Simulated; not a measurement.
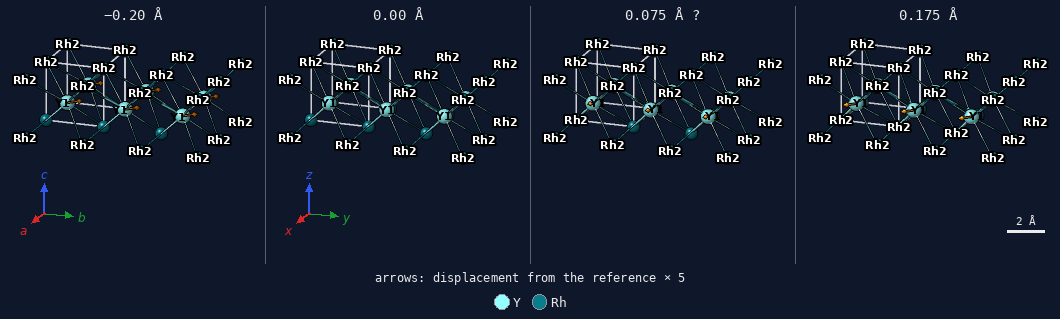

Solid YRh (Pm-3m): the whole Y sublattice is shifted rigidly, along Cartesian [1 -1 0], all else fixed. The picture is a ball-and-stick view of the cell of the calculation, repeated 2 × 3 × 1 with one cell outlined, seen from a free direction. Orange arrows: displacements from the reference.

Level of theory: DFT PBEsol, scalar-relativistic, plane waves, PAW. Settings: plane-wave cutoff 420 eV; k-point mesh 14 × 14 × 14; occupations gaussian; smearing width 0.15 eV; no spin polarisation. Energies (free energies at the smearing named) are counted from the cell as listed in its source, which wasn't relaxed.

```tsv
displacement (Å)	ΔE (meV/cell)
−0.200	70.4
−0.100	17.2
0.000	0.0
0.025	1.1
0.050	4.3
0.075	?
0.125	27.0
0.150	39.1
0.175	53.5
```

### One row is withheld. What is its energy?

A straight line between the two neighbours gives 11.9 meV/cell. A cubic through the four nearest rows (0.025, 0.050, 0.125, 0.150) gives, with Lagrange weights, (−0.3000)(1.1) + (1.0000)(4.3) + (0.5000)(27.0) + (−0.2000)(39.1) = 9.6 meV/cell. The calculation gives 9.6 meV/cell, so the cubic is right to the digits shown and the straight line 2.3 meV/cell too high, as the curve bends upwards here.

The whole profile:

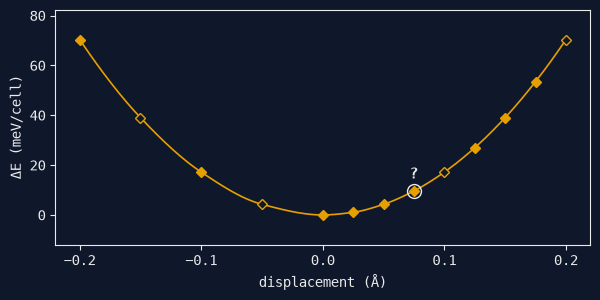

Timing: 9 of the runs behind this (PBEsol single point; inputs of 2 atoms) needed 4.2 to 40 s of wall time each (median 35 s), on one thread of Arm Neoverse V1. Launch command: `dft run input.yaml --threads 1 --pin off --max-ram 2560MiB --backend cpu --events-out ev --progress --plain --runs-dir out`. The hosts were shared, and the program was a development build.
